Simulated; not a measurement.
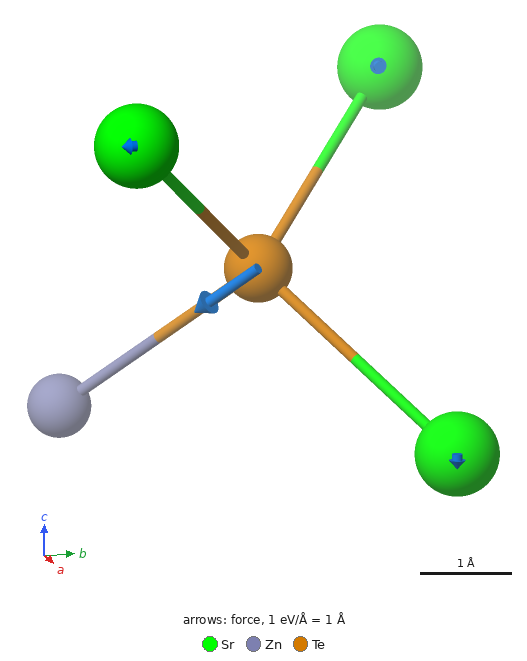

Starting geometry of a crystal of Sr7ZnTe8 (set up in F-43m) with the computed forces as blue arrows. The picture is a ball-and-stick view of the atoms within 5.0 Å of the atom that moves most (axes of the conventional cell (4 times the calculation's cell) (origin shifted)), seen slightly off an axis. Lengths and directions refer to the drawn axes.

Case: 7 of 8 Zn sites taken by Sr, cell and atoms relaxed.

All numbers below come from DFT PBE, scalar-relativistic, plane waves, PAW. Set-up: plane-wave cutoff 420 eV; k-point mesh 4 × 4 × 4; occupations gaussian; smearing width 0.02 eV; no spin polarisation; cell and atoms relaxed; force threshold 0.015 eV/Å; at most 60 steps.

Is this structure relaxed? If not, where do the atoms go?

Answer. It isn't relaxed: the largest force vector, on Te atoms, is 1.02 eV/Å. The atoms end up moving mostly along the starting forces (cosine between the two patterns 0.96). The largest moves relative to the cell, 0.36 Å, are those of Te atoms. By element the largest moves are Te 0.36 Å, Sr 0.02 Å. Zn stays in place. Cell: a = b = c 14.605 → 14.615 Å (+0.1 %). Volume +0.2 %. Some distances before and after: Te–Zn 3.162 → 2.808 Å, Sr–Te 3.162 → 3.289 Å. Among the angles between lasting bonds that change: Sr–Te–Sr 109.5° → 102.7°, Sr–Te–Zn 109.5° → 115.6°. The space group stays F-43m (No. 216). The energy falls by 53.5 meV per atom in 4 accepted moves (5 points after the start). Largest force component: 0.59 eV/Å at the start, 0.0012 eV/Å at the end. The pressure goes from 0.70 to 0.00 GPa. The SCF was repeated once at an unchanged geometry on a basis and grid sized afresh for the cell, which shifted the energy by less than 0.05 meV per atom at most.

Run time: the PBE cell relaxation behind this (16 atoms in its input) took 5.8 min (wall time) on 2 threads of Arm Neoverse V1, with a peak memory of 1.7 GiB. Command: `dft run input.yaml --threads 2 --pin off --max-ram 5120MiB --backend cpu --events-out ev --progress --plain --runs-dir out`. The host was shared, and the program was a development build.
